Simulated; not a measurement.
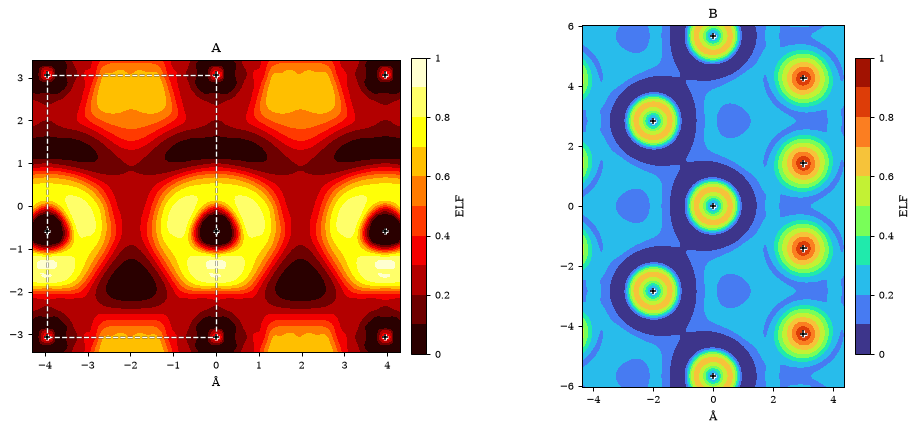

The electron localisation function of 2 systems, each on a plane through atoms (crosses mark nuclei in the plane).

Level of theory: DFT PBE, scalar-relativistic, plane waves, PAW.

System 1: NaAg2, the (110) plane of the conventional cell. Space group Fd-3m.

System 2: GaP, the (100) plane of the conventional cell. Space group P6₃mc; a structure from a database of computed crystals, not necessarily the ambient phase; changed on purpose from its base cell (strained, and its atoms moved where the space group lets them); not relaxed (largest force 1.0 eV/Å).

> Match each panel to its system.

Panel A is system 2, GaP: the plane holds Ga and P. Ga–P (2.49 Å): the ELF peaks at about 0.95 in the valence shell of P, 0.8 Å from its nucleus, and is about 0.75 at the midpoint. Panel B is system 1, NaAg2: the plane holds Na and Ag. Ag–Ag (2.84 Å): the ELF is about 0.20 at the midpoint; no localised pair shows between them.

Wall-clock times: PBE single point (4 atoms), 3 s; PBE cell relaxation (6 atoms), 16 s. They ran on one thread (processor not recorded). This isn't a like-for-like benchmark. The program was a development build.
